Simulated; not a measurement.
**SnS: geometry relaxation (part 2 of 2)**

The same run, continued: SnS (Cmcm, 4 atoms in the cell); DFT PBE+D3(BJ), scalar-relativistic, plane waves, PAW, no spin polarisation; cutoff 420 eV, 8×8×8 k-mesh, Gaussian smearing of 0.02 eV. The structure derives from an entry of the Crystallography Open Database.

Geometry of the input (Å; fractional positions):
```
2.0740  -5.7400  0.0000
2.0740  5.7400  0.0000
0.0000  0.0000  4.1770
Sn 0.8800  0.1200  0.2500
Sn 0.1200  0.8800  0.7500
S  0.6510  0.3490  0.2500
S  0.3490  0.6510  0.7500
```

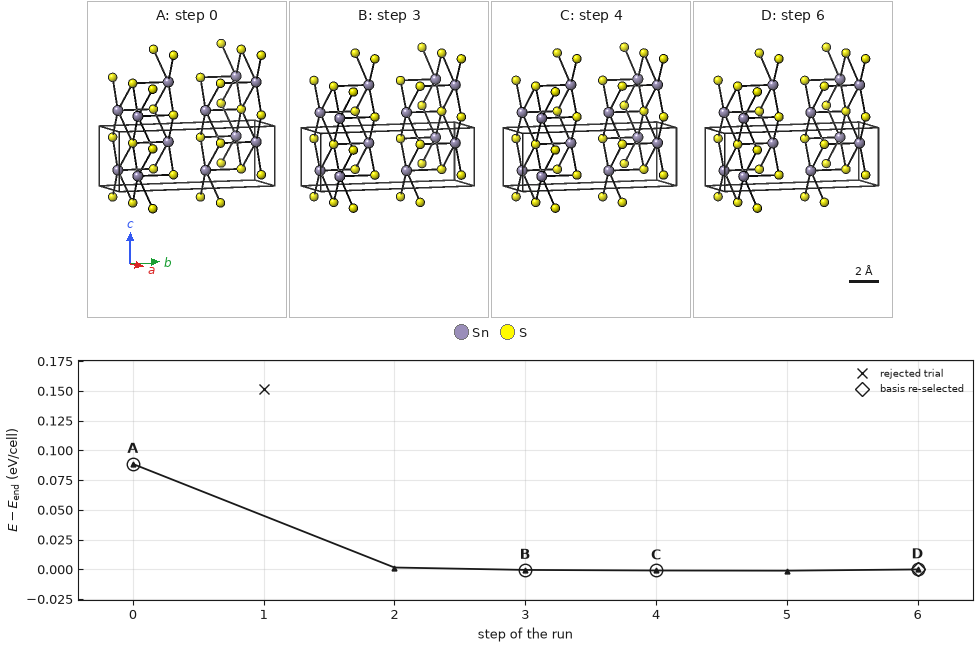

Figure 1. Frames of the relaxation (ball-and-stick view of the cell 2 times as large as that of the calculation, set on its symmetry axes, repeated 1 × 1 × 2, with bonded neighbours outside it, seen slightly off an axis) above the curves, on which the letters mark them (the first geometry is step 0 here and step 1 in the log).

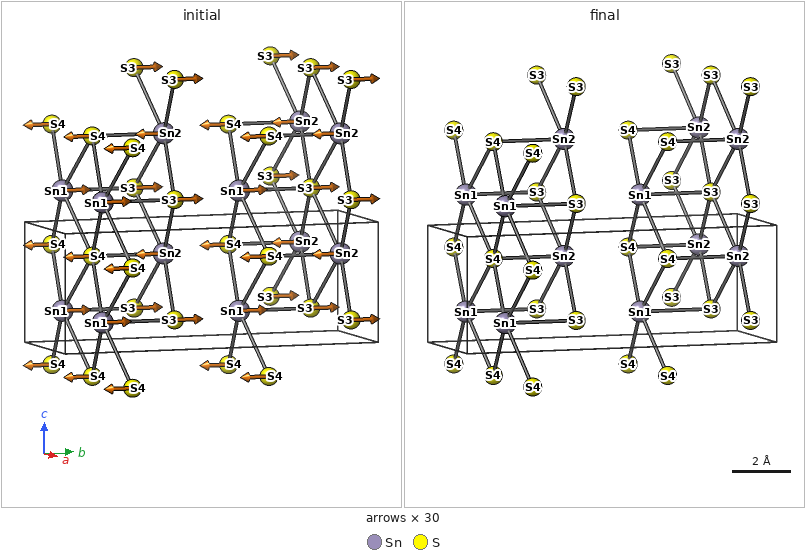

Figure 2. Before (left) and after (right) the relaxation, at one scale (ball-and-stick view of the cell 2 times as large as that of the calculation, set on its symmetry axes, repeated 1 × 1 × 2, with bonded neighbours outside it, seen slightly off an axis). The orange arrows give the displacements (without the part carried along by the change of the cell), magnified 30 times. Over 5 geometry steps the energy falls by 89.7 meV per cell of the calculation. The largest force component goes from 0.42 to 0.0042 eV/Å. Pressure: −3.54 GPa at the start and 0.00 GPa at the end. The line search rejected the trial step at point 1 (counted from 0) and went back. The largest moves relative to the cell, 0.036 Å, are those of Sn1, Sn2, S3 and S4. By element the largest moves are Sn 0.036 Å, S 0.036 Å. The drawn cell changes as follows: a 4.148 → 4.055 Å (−2.2 %), b 11.480 → 11.345 Å (−1.2 %), c 4.177 → 4.061 Å (−2.8 %); the volume changes by −6.1 %. Distances before and after: Sn1–S4 2.965 → 2.883 Å, Sn1–S3 2.629 → 2.598 Å. Among the angles that change: S4–Sn1–S4 166.2° → 168.9°, Sn1–S4–Sn1 166.2° → 168.9°. The space group stays Cmcm (No. 63). A last SCF at the same geometry on a re-selected plane-wave basis shifts the energy by +1.0 meV per cell of the calculation. (Atoms are counted from 1 in the order of the input.)

```
basis re-selected at this cell: Δ(F+E_penalty+E_count) = +1.032e-3 eV, ΔP = +0.001 GPa vs the last step (what re-selecting the basis moved, of the pressure what is left beyond the Pulay correction that the steps carried, after the strain that the cell walked since its last selection, with what the two solves' SCF thresholds leave and, on support functions, any second-order correction that the steps lacked; it is no measure of the basis error at this ecutwfc). This SCF's stress stands 2.15e-2 GPa from its target on what of the cell is left free (relax.cell.stress_tol is 5.00e-2 GPa) and its largest allowed force component is 4.17e-3 eV/Å (relax.f_tol is 5.00e-3 eV/Å): within both
SCF converged after 5 iterations
Free energy (F): -13855.672027 eV
Harris-Foulkes:  -13855.672027 eV  (|F-HF|=9.09e-12)
Internal energy: -13855.672027 eV  (E = F + TS)
E sigma→0 (E₀):  -13855.672027 eV
Fermi energy:    9.025521 eV
--- Per-component energies (eV) ---
  E_band       = -184.438759
  E_kinetic    = 584.624452
  E_local      = -2074.140228  (includes V_loc(G=0)·N_el)
  E_nonlocal   = -8.236827
  E_hartree    = 1196.482302
  E_xc         = -961.151522
  E_vxc        = -368.625671  (∫ρ·V_xc dr)
  E_paw        = -9467.529735  (= ΣΔE_a)
  E_vpaw       = -711.025011  (= ΣTr[D̂ρ^β])
  E_aug_tail   = 0.000002  (compensation charges beyond the density's cutoff)
  E_ewald      = -3124.308558
  E_disp       = -1.411913  (pairwise vdW)
  E_smearing   = -0.000000  (= −TS)
  E_closure    = -0.000000  (closes the sum)
  Σ components = -13855.672027   (vs F -13855.672027, Δ=0.00e0)
--- Forces (eV/Å), atoms counted from 1 ---
  atom   1  Sn     0.00000000    -0.00416939     0.00000000
  atom   2  Sn     0.00000000     0.00416939     0.00000000
  atom   3  S      0.00000000     0.00182310     0.00000000
  atom   4  S      0.00000000    -0.00182310     0.00000000
  max |Σ_I F_I| component: 0.00e0 eV/Å
--- Stress (GPa, compression-positive) ---
       -0.004339       0.000000       0.000000
        0.000000       0.019474       0.000000
        0.000000       0.000000      -0.021528
  P = ⅓ Tr σ = -0.0021 GPa (-0.021 kbar)
--- Band table (eV; the first three rows and the last of 105) ---
  k-point 0: bands = ["-12.5821", "-12.5789", "-12.5539", "-12.5529", "-12.5512", "-12.5478", "-12.5153", "-12.5087", "-12.5054", "-12.4638", "-5.1680", "-3.3021", "2.8997", "3.1186", "4.1035", "4.9805", "5.3722", "6.2154", "6.7437", "8.1272", "12.3745", "12.9314", "13.0304", "13.6433"]
  k-point 1: bands = ["-12.5775", "-12.5772", "-12.5571", "-12.5564", "-12.5539", "-12.5404", "-12.5152", "-12.5076", "-12.5045", "-12.4672", "-5.0743", "-3.3079", "2.4724", "3.1551", "3.8209", "5.3290", "5.4894", "6.3141", "7.0049", "8.0393", "12.2611", "12.5072", "13.1145", "13.2924"]
  k-point 2: bands = ["-12.5736", "-12.5699", "-12.5620", "-12.5600", "-12.5554", "-12.5288", "-12.5159", "-12.5051", "-12.5027", "-12.4763", "-4.8050", "-3.3660", "1.7976", "2.7645", "3.7960", "5.7488", "5.8214", "6.5657", "7.5582", "7.8849", "11.4194", "11.5131", "11.7834", "12.6466"]
  k-point 104: bands = ["-12.5694", "-12.5694", "-12.5641", "-12.5641", "-12.5408", "-12.5408", "-12.5060", "-12.5060", "-12.4877", "-12.4877", "-3.8776", "-3.8776", "0.8679", "0.8679", "6.5884", "6.5884", "6.8049", "6.8049", "7.7648", "7.7648", "10.8108", "10.8108", "11.2688", "11.2688"]
--- Relaxed structure (6 steps of the walk, 5 accepted, 1 SCFs on fresh bases) ---
  F+E_penalty+E_count = -13855.67202705 eV   max|allowed force component| = 4.169e-3 eV/Å   (the final SCF, on the basis selected at the relaxed cell)
  cell:  # Å, volume = 93.4195 Å³
    - [2.027446445033149, -5.672633107579725, 0.0]
    - [2.027446445033149, 5.672633107579725, 0.0]
    - [0.0, 0.0, 4.0613781566332054]
  atoms:
    - { symbol: Sn, position: [0.8768308785336851, 0.12316912146631487, 0.25] }
    - { symbol: Sn, position: [0.12316912146631487, 0.8768308785336851, 0.7500000000000001] }
    - { symbol: S, position: [0.6478333129826941, 0.35216668701730597, 0.25] }
    - { symbol: S, position: [0.35216668701730597, 0.6478333129826941, 0.7500000000000001] }
```

### Trajectory as extended XYZ (Å, eV, eV/Å), 7 frames, from step=1 to step=7
```
4
Lattice="2.0740 -5.7400 0.0000 2.0740 5.7400 0.0000 0.0000 0.0000 4.1770" Properties=species:S:1:pos:R:3:forces:R:3 step=1 energy=-13855.58333 pressure_GPa=-3.54
Sn    2.0740   -4.3624    1.0442    0.0000   0.4204   0.0000
Sn    2.0740    4.3624    3.1328    0.0000  -0.4204   0.0000
S     2.0740   -1.7335    1.0442    0.0000  -0.0443   0.0000
S     2.0740    1.7335    3.1328    0.0000   0.0443   0.0000
4
Lattice="1.9854 -5.6768 0.0000 1.9854 5.6768 0.0000 0.0000 0.0000 4.0039" Properties=species:S:1:pos:R:3:forces:R:3 step=2 energy=-13855.52039 pressure_GPa=3.83 accepted=F
Sn    1.9854   -4.1407    1.0010    0.0000  -0.6755   0.0000
Sn    1.9854    4.1407    3.0029    0.0000   0.6755   0.0000
S     1.9854   -1.5723    1.0010    0.0000  -0.0763   0.0000
S     1.9854    1.5723    3.0029    0.0000   0.0763   0.0000
4
Lattice="2.0346 -5.6524 0.0000 2.0346 5.6524 0.0000 0.0000 0.0000 4.0880" Properties=species:S:1:pos:R:3:forces:R:3 step=3 energy=-13855.67041 pressure_GPa=-0.55
Sn    2.0346   -4.2630    1.0220    0.0000   0.0518   0.0000
Sn    2.0346    4.2630    3.0660    0.0000  -0.0518   0.0000
S     2.0346   -1.6615    1.0220    0.0000  -0.0290   0.0000
S     2.0346    1.6615    3.0660    0.0000   0.0290   0.0000
4
Lattice="2.0343 -5.6581 0.0000 2.0343 5.6581 0.0000 0.0000 0.0000 4.0593" Properties=species:S:1:pos:R:3:forces:R:3 step=4 energy=-13855.67244 pressure_GPa=0.03
Sn    2.0343   -4.2620    1.0148    0.0000  -0.0349   0.0000
Sn    2.0343    4.2620    3.0445    0.0000   0.0349   0.0000
S     2.0343   -1.6725    1.0148    0.0000   0.0384   0.0000
S     2.0343    1.6725    3.0445    0.0000  -0.0384   0.0000
4
Lattice="2.0292 -5.6699 0.0000 2.0292 5.6699 0.0000 0.0000 0.0000 4.0643" Properties=species:S:1:pos:R:3:forces:R:3 step=5 energy=-13855.67291 pressure_GPa=-0.02
Sn    2.0292   -4.2706    1.0161    0.0000  -0.0206   0.0000
Sn    2.0292    4.2706    3.0482    0.0000   0.0206   0.0000
S     2.0292   -1.6761    1.0161    0.0000   0.0145   0.0000
S     2.0292    1.6761    3.0482    0.0000  -0.0145   0.0000
4
Lattice="2.0274 -5.6726 0.0000 2.0274 5.6726 0.0000 0.0000 0.0000 4.0614" Properties=species:S:1:pos:R:3:forces:R:3 step=6 energy=-13855.67306 pressure_GPa=-0.00
Sn    2.0274   -4.2752    1.0153    0.0000  -0.0039   0.0000
Sn    2.0274    4.2752    3.0460    0.0000   0.0039   0.0000
S     2.0274   -1.6772    1.0153    0.0000   0.0016   0.0000
S     2.0274    1.6772    3.0460    0.0000  -0.0016   0.0000
4
Lattice="2.0274 -5.6726 0.0000 2.0274 5.6726 0.0000 0.0000 0.0000 4.0614" Properties=species:S:1:pos:R:3:forces:R:3 step=7 energy=-13855.67203 pressure_GPa=-0.00
Sn    2.0274   -4.2752    1.0153    0.0000  -0.0042   0.0000
Sn    2.0274    4.2752    3.0460    0.0000   0.0042   0.0000
S     2.0274   -1.6772    1.0153    0.0000   0.0018   0.0000
S     2.0274    1.6772    3.0460    0.0000  -0.0018   0.0000
```

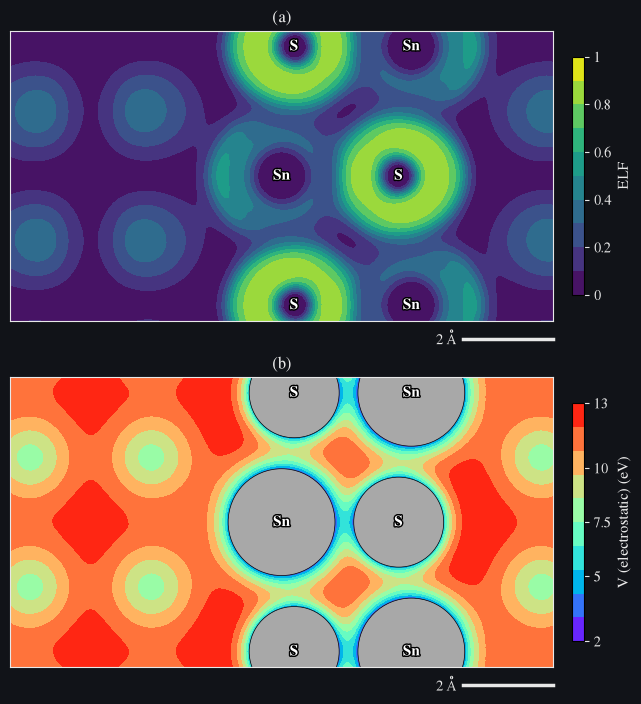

Figure 3. (a) ELF; (b) electrostatic potential energy of an electron on the (101) plane of the conventional cell. Grey discs, where drawn, cover atomic cores. Atoms in the plane: Sn and S. Sn–S (2.60 Å): the ELF is about 0.50 at the midpoint. Sn–S (2.88 Å): the ELF peaks at about 0.85 in the valence shell of S, 0.8 Å from its nucleus, and drops to about 0.25 between the two atoms. Outside the cores the potential energy rises away from the atoms and is highest about 1.8 Å from the nearest atoms; outside the discs it spans about 10 eV, and its zero is arbitrary. The fields are those of the smooth PAW valence density.

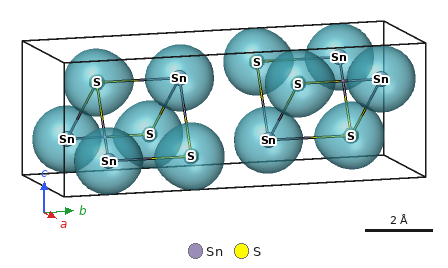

Figure 4. Isosurface of the valence charge density (pseudo) at 0.5 e/Å³ (cyan), seen slightly off an axis. Sticks mark near contacts. The outline is the cell set on symmetry axes. At this value the density breaks into separate islands; it holds about 70 % of the electrons treated as valence (semicore included). It is pinched off along the Sn–S (2.60 Å) and Sn–S (2.88 Å) contacts. On the grid the lowest density along these lines, outside the cores, is 0.41 e/Å³ (Sn–S, 2.60 Å) and 0.24 e/Å³ (Sn–S, 2.88 Å).

A run of the PBE+D3(BJ) cell relaxation behind this (4 atoms in its input) took 32 s of wall time on 4 threads of Arm Neoverse V1. The command was `dft run input.yaml --threads 4 --pin off --max-ram 10240MiB --backend cpu --events-out ev --progress --plain --runs-dir out`. The host was shared, so the time is rough. The program was a development build.
